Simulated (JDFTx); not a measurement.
CdTe: single-point calculation at one volume of an equation of state

The run: single-point calculation at one volume of an equation of state of CdTe (F-43m, 2 atoms in the cell). Method and program: Kohn-Sham DFT of a periodic cell, LDA, PseudoDojo-SR-LDA-0.4.1-standard, no spin polarisation (JDFTx 1.7.0 (patched build)).

The structure derives from an entry of the Crystallography Open Database. It belongs to a series of runs on one base structure; here: volume scaled by 1.04.

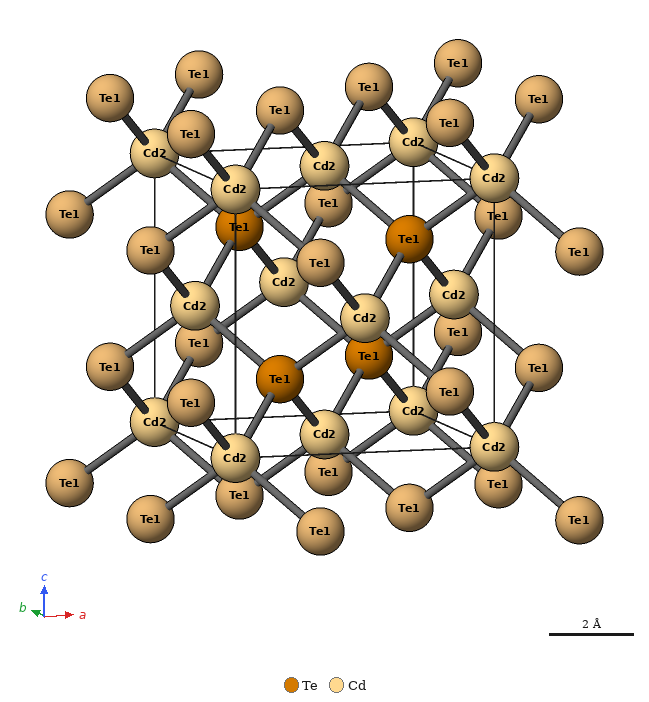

**Figure 1.** The structure as given in the input (ball-and-stick view of the cell 4 times as large as that of the calculation, set on its symmetry axes, seen slightly off an axis; neighbours outside the cell are drawn fainter; atoms are numbered from 1 in the order of the input). An atom can appear more than once, as a periodic image.

**Input file**
```
lattice Face-Centered Cubic 12.2725462182
coords-type Lattice
ion Te     0.7500000000     0.7500000000     0.7500000000 1
ion Cd     0.0000000000     0.0000000000     0.0000000000 1

ion-species pseudo/Te.upf
ion-species pseudo/Cd.upf
elec-cutoff 51 408
elec-ex-corr lda-PW
kpoint-folding 7 7 7
elec-smearing Fermi 0.0018374661
elec-n-bands 25
electronic-SCF nIterations 100 energyDiffThreshold 1e-09
electronic-minimize nIterations 30 energyDiffThreshold 1e-7
forces-output-coords Cartesian

dump-name run.$VAR
dump End Ecomponents EigStats BandEigs Kpoints Forces Stress ElecDensity Dtot KEdensity
```

Machine: 1 thread of Arm Neoverse V2, 24 GiB of memory available, shared host.

Command:
```bash
jdftx -c 1 -i CdTe.in -o CdTe.out
```

**What the program printed**
```
*************** JDFTx 1.7.0 (patched build) ***************

Input parsed successfully to the following command list (including defaults):

basis kpoint-dependent
coords-type Lattice
core-overlap-check vector
coulomb-interaction Periodic
davidson-band-ratio 1.1
dump End Forces ElecDensity KEdensity Dtot BandEigs EigStats Ecomponents Stress Kpoints
dump-name run.$VAR
elec-cutoff 51 408
elec-eigen-algo Davidson
elec-ex-corr lda-PW
elec-n-bands 25 1
elec-smearing Fermi 0.00183747
electronic-minimize  \
	dirUpdateScheme      FletcherReeves \
	linminMethod         DirUpdateRecommended \
	nIterations          30 \
	history              15 \
	knormThreshold       0 \
	maxThreshold         no \
	energyDiffThreshold  1e-07 \
	nEnergyDiff          2 \
	convergeAll          no \
	alphaTstart          1 \
	alphaTmin            1e-10 \
	updateTestStepSize   yes \
	alphaTreduceFactor   0.1 \
	alphaTincreaseFactor 3 \
	nAlphaAdjustMax      3 \
	wolfeEnergy          0.0001 \
	wolfeGradient        0.9 \
	abortOnFailedStep    no \
	fdTest               no
electronic-scf  \
	nIterations	100 \
	energyDiffThreshold	1e-09 \
	residualThreshold	1e-07 \
	mixFraction	0.5 \
	qMetric	0.8 \
	history	10 \
	nEigSteps	2 \
	eigDiffThreshold	1e-08 \
	mixedVariable	Density \
	qKerker	0.8 \
	qKappa	-1 \
	verbose	no \
	mixFractionMag	1.5
exchange-regularization WignerSeitzTruncated
fluid None
fluid-ex-corr lda-TF lda-PZ
fluid-gummel-loop 10 1.000000e-05
fluid-minimize  \
	dirUpdateScheme      PolakRibiere \
	linminMethod         DirUpdateRecommended \
	nIterations          100 \
	history              15 \
	knormThreshold       0 \
	maxThreshold         no \
	energyDiffThreshold  0 \
	nEnergyDiff          2 \
	convergeAll          no \
	alphaTstart          1 \
	alphaTmin            1e-10 \
	updateTestStepSize   yes \
	alphaTreduceFactor   0.1 \
	alphaTincreaseFactor 3 \
	nAlphaAdjustMax      3 \
	wolfeEnergy          0.0001 \
	wolfeGradient        0.9 \
	abortOnFailedStep    no \
	fdTest               no
fluid-solvent H2O 55.338 ScalarEOS \
	epsBulk 78.4 \
	pMol 0.92466 \
	epsInf 1.77 \
	Pvap 1.06736e-10 \
	sigmaBulk 4.62e-05 \
	Rvdw 2.61727 \
	Res 1.42 \
	tauNuc 343133 \
	poleEl 15 7 1
forces-output-coords Cartesian
ion Te   0.750000000000000   0.750000000000000   0.750000000000000 1
ion Cd   0.000000000000000   0.000000000000000   0.000000000000000 1
ion-species pseudo/Te.upf
ion-species pseudo/Cd.upf
ion-width 0
ionic-minimize  \
	dirUpdateScheme      L-BFGS \
	linminMethod         DirUpdateRecommended \
	nIterations          0 \
	history              15 \
	knormThreshold       0.0001 \
	maxThreshold         no \
	energyDiffThreshold  1e-06 \
	nEnergyDiff          2 \
	convergeAll          no \
	alphaTstart          1 \
	alphaTmin            1e-10 \
	updateTestStepSize   yes \
	alphaTreduceFactor   0.1 \
	alphaTincreaseFactor 3 \
	nAlphaAdjustMax      3 \
	wolfeEnergy          0.0001 \
	wolfeGradient        0.9 \
	abortOnFailedStep    no \
	fdTest               no
kpoint   0.000000000000   0.000000000000   0.000000000000  1.00000000000000
kpoint-folding 7 7 7
latt-move-scale 1 1 1
latt-scale 1 1 1
lattice Face-Centered Cubic 12.2725
lattice-minimize  \
	dirUpdateScheme      L-BFGS \
	linminMethod         DirUpdateRecommended \
	nIterations          0 \
	history              15 \
	knormThreshold       0 \
	maxThreshold         no \
	energyDiffThreshold  1e-06 \
	nEnergyDiff          2 \
	convergeAll          no \
	alphaTstart          1 \
	alphaTmin            1e-10 \
	updateTestStepSize   yes \
	alphaTreduceFactor   0.1 \
	alphaTincreaseFactor 3 \
	nAlphaAdjustMax      3 \
	wolfeEnergy          0.0001 \
	wolfeGradient        0.9 \
	abortOnFailedStep    no \
	fdTest               no
lcao-params -1 1e-06 0.00183747
pcm-variant GLSSA13
perturb-minimize  \
	nIterations            0 \
	algorithm              MINRES \
	residualTol            0.0001 \
	residualDiffThreshold  0.0001 \
	CGBypass               no \
	recomputeResidual      no
spintype no-spin
subspace-rotation-factor 1 yes
symmetries automatic
symmetry-threshold 0.0001

---------- Setting up symmetries ----------

Found 48 point-group symmetries of the bravais lattice
Found 24 space-group symmetries with basis
Applied RMS atom displacement 0 bohrs to make symmetries exact.

---------- Initializing the Grid ----------
R =
[            0      6.13627      6.13627  ]
[      6.13627            0      6.13627  ]
[      6.13627      6.13627            0  ]
unit cell volume = 462.109
G =
[  -0.511971   0.511971   0.511971  ]
[   0.511971  -0.511971   0.511971  ]
[   0.511971   0.511971  -0.511971  ]
Minimum fftbox size, Smin = [  80  80  80  ]
Chosen fftbox size, S = [  80  80  80  ]

---------- Initializing tighter grid for wavefunction operations ----------
R =
[            0      6.13627      6.13627  ]
[      6.13627            0      6.13627  ]
[      6.13627      6.13627            0  ]
unit cell volume = 462.109
G =
[  -0.511971   0.511971   0.511971  ]
[   0.511971  -0.511971   0.511971  ]
[   0.511971   0.511971  -0.511971  ]
Minimum fftbox size, Smin = [  56  56  56  ]
Chosen fftbox size, S = [  56  56  56  ]

---------- Exchange Correlation functional ----------
Initalized Slater LDA exchange.
Initalized Perdew-Wang LDA correlation.

---------- Setting up pseudopotentials ----------
Width of ionic core gaussian charges (only for fluid interactions / plotting) set to 0

Reading pseudopotential file 'pseudo/Te.upf':
  'Te' pseudopotential, 'SLA  PW   NOGX NOGC' functional
  Generated using ONCVPSP code by D. R. Hamann
  16 valence electrons, 3 orbitals, 6 projectors, 1001 radial grid points, with lMax = 2
    4D    l: 2   occupation: 10.0   eigenvalue: -1.532468
    5S    l: 0   occupation:  2.0   eigenvalue: -0.564382
    5P    l: 1   occupation:  4.0   eigenvalue: -0.224579
  Core radius for overlap checks: 2.04 bohrs.

Reading pseudopotential file 'pseudo/Cd.upf':
  'Cd' pseudopotential, 'SLA  PW   NOGX NOGC' functional
  Generated using ONCVPSP code by D. R. Hamann
  20 valence electrons, 4 orbitals, 6 projectors, 1001 radial grid points, with lMax = 2
    4S    l: 0   occupation:  2.0   eigenvalue: -3.889722
    4P    l: 1   occupation:  6.0   eigenvalue: -2.461797
    4D    l: 2   occupation: 10.0   eigenvalue: -0.437264
    5S    l: 0   occupation:  2.0   eigenvalue: -0.218845
  Core radius for overlap checks: 1.32 bohrs.

Initialized 2 species with 2 total atoms.

Folded 1 k-points by 7x7x7 to 343 k-points.

---------- Setting up k-points, bands, fillings ----------
Adding inversion symmetry to k-mesh for non-inversion-symmetric unit cell.
Reduced to 20 k-points under symmetry.
Computing the number of bands and number of electrons
Calculating initial fillings.
nElectrons:  36.000000   nBands: 25   nStates: 20

----- Setting up reduced wavefunction bases (one per k-point) -----
average nbasis = 8040.673 , ideal nbasis = 8038.838

---------- Setting up ewald sum ----------
Optimum gaussian width for ewald sums = 2.786989 bohr.
Real space sum over 1331 unit cells with max indices [  5  5  5  ]
Reciprocal space sum over 2197 terms with max indices [  6  6  6  ]

---------- Allocating electronic variables ----------
Initializing wave functions:  linear combination of atomic orbitals
Note: number of bands (25) exceeds available atomic orbitals (19)
Te pseudo-atom occupations:   s ( 2 )  p ( 4 )  d ( 10 )
Cd pseudo-atom occupations:   s ( 2 2 )  p ( 6 )  d ( 10 )
	FillingsUpdate:  mu: +0.312687911  nElectrons: 36.000000
LCAOMinimize: Iter:   0  F: -261.5385393601868600  |grad|_K:  2.048e-03  alpha:  1.000e+00
	FillingsUpdate:  mu: +0.293905573  nElectrons: 36.000000
LCAOMinimize: Iter:   1  F: -261.5550856482564654  |grad|_K:  5.588e-05  alpha:  6.309e-01  linmin:  7.772e-02  cgtest: -3.582e-01
	FillingsUpdate:  mu: +0.293636835  nElectrons: 36.000000
[... 4 lines of inner loops ...]
LCAOMinimize: Iter:   4  F: -261.5551018043497606  |grad|_K:  7.230e-08  alpha:  8.631e-01  linmin:  9.382e-04  cgtest: -3.395e-03
	FillingsUpdate:  mu: +0.293817626  nElectrons: 36.000000
LCAOMinimize: Iter:   5  F: -261.5551018043824456  |grad|_K:  4.129e-09  alpha:  9.031e-01  linmin:  1.547e-02  cgtest: -1.132e-01
LCAOMinimize: Converged (|Delta F|<1.000000e-06 for 2 iters).

-------- Electronic minimization -----------
Will mix electronic density at each iteration.
	FillingsUpdate:  mu: +0.293817626  nElectrons: 36.000000
	FillingsUpdate:  mu: +0.285783859  nElectrons: 36.000000
SCF: Cycle:  0   F: -261.620003452799835   dF: -6.490e-02   |Residual|: 9.042e-02   |deigs|: 1.392e-01
	FillingsUpdate:  mu: +0.278813578  nElectrons: 36.000000
SCF: Cycle:  1   F: -261.636323346272945   dF: -1.632e-02   |Residual|: 3.692e-02   |deigs|: 2.250e-02
	FillingsUpdate:  mu: +0.275549896  nElectrons: 36.000000
SCF: Cycle:  2   F: -261.638495485717499   dF: -2.172e-03   |Residual|: 6.619e-03   |deigs|: 1.074e-02
	FillingsUpdate:  mu: +0.275790703  nElectrons: 36.000000
SCF: Cycle:  3   F: -261.638510321656895   dF: -1.484e-05   |Residual|: 2.620e-03   |deigs|: 5.154e-04
	FillingsUpdate:  mu: +0.276133838  nElectrons: 36.000000
SCF: Cycle:  4   F: -261.638515284772950   dF: -4.963e-06   |Residual|: 6.250e-04   |deigs|: 6.739e-04
	FillingsUpdate:  mu: +0.276157736  nElectrons: 36.000000
SCF: Cycle:  5   F: -261.638516141520483   dF: -8.567e-07   |Residual|: 3.213e-04   |deigs|: 5.279e-05
	FillingsUpdate:  mu: +0.276213197  nElectrons: 36.000000
SCF: Cycle:  6   F: -261.638516468761111   dF: -3.272e-07   |Residual|: 8.538e-05   |deigs|: 7.559e-05
	FillingsUpdate:  mu: +0.276205762  nElectrons: 36.000000
SCF: Cycle:  7   F: -261.638516568745160   dF: -9.998e-08   |Residual|: 4.518e-05   |deigs|: 2.355e-05
	FillingsUpdate:  mu: +0.276206073  nElectrons: 36.000000
SCF: Cycle:  8   F: -261.638516601366746   dF: -3.262e-08   |Residual|: 1.627e-05   |deigs|: 2.217e-05
	FillingsUpdate:  mu: +0.276204780  nElectrons: 36.000000
SCF: Cycle:  9   F: -261.638516612529088   dF: -1.116e-08   |Residual|: 1.038e-05   |deigs|: 1.509e-05
	FillingsUpdate:  mu: +0.276203520  nElectrons: 36.000000
SCF: Cycle: 10   F: -261.638516616643756   dF: -4.115e-09   |Residual|: 2.351e-06   |deigs|: 1.193e-05
	FillingsUpdate:  mu: +0.276203698  nElectrons: 36.000000
SCF: Cycle: 11   F: -261.638516618244353   dF: -1.601e-09   |Residual|: 2.672e-06   |deigs|: 1.013e-05
	FillingsUpdate:  mu: +0.276203829  nElectrons: 36.000000
SCF: Cycle: 12   F: -261.638516618912831   dF: -6.685e-10   |Residual|: 2.264e-06   |deigs|: 9.134e-06
	FillingsUpdate:  mu: +0.276203751  nElectrons: 36.000000
SCF: Cycle: 13   F: -261.638516619161692   dF: -2.489e-10   |Residual|: 3.126e-06   |deigs|: 8.319e-06
SCF: Converged (|Delta E|<1.000000e-09 for 2 iters).

Setting wave functions to eigenvectors of Hamiltonian

# Stress tensor in Cartesian coordinates [Eh/a0^3]:
[  5.57056e-05            0            0  ]
[            0  5.57056e-05            0  ]
[            0            0  5.57056e-05  ]

# Ionic positions in lattice coordinates:
ion Te   0.750000000000000   0.750000000000000   0.750000000000000 1
ion Cd   0.000000000000000   0.000000000000000   0.000000000000000 1

# Forces in Cartesian coordinates:
force Te  -0.000000000000000   0.000000000000000   0.000000000000000 1
force Cd   0.000000000000000   0.000000000000000  -0.000000000000000 1

# Energy components:
   Eewald =     -143.4465382666533060
       EH =       94.9783036341120948
     Eloc =     -276.1901004388922161
      Enl =      -25.0243137208932112
      Exc =      -48.3121761618978454
 Exc_core =       18.3059107037263935
       KE =      118.0503994548229514
-------------------------------------
     Etot =     -261.6385147956751780
       TS =        0.0000018234865082
-------------------------------------
        F =     -261.6385166191616918

IonicMinimize: Iter:   0  F: -261.638516619161692  |grad|_K:        nan
IonicMinimize: None of the convergence criteria satisfied after 0 iterations.

#--- Lowdin population analysis ---
# oxidation-state Te -0.896
# oxidation-state Cd +1.114

Dumping 'run.eigStats' ...
	eMin: -3.478062 at state 5 ( [ +0.000000 +0.142857 +0.285714 ] spin 0 )
	HOMO: +0.265985 at state 0 ( [ +0.000000 +0.000000 +0.000000 ] spin 0 )
	mu  : +0.276204
	LUMO: +0.284065 at state 0 ( [ +0.000000 +0.000000 +0.000000 ] spin 0 )
	eMax: +0.712466 at state 14 ( [ +0.000000 +0.428571 +0.428571 ] spin 0 )
	HOMO-LUMO gap: +0.018080
	Optical gap  : +0.018080 at state 0 ( [ +0.000000 +0.000000 +0.000000 ] spin 0 )
Done!
```

**Results in brief**

| quantity | value |
| --- | --- |
| outcome | converged |
| space group (tolerance 0.01 Å) | F-43m (216) |
| electrons treated | 36 |
| free energy | −7119.5467 eV |
| Fermi energy | 7.516 eV |
| gap on the k-point mesh | 0.49 eV |
| pressure | −1.64 GPa |
| largest force (length of the vector) | under 0.001 eV/Å |
| wall time | 2.9 min |
| peak memory | 0.26 GiB |
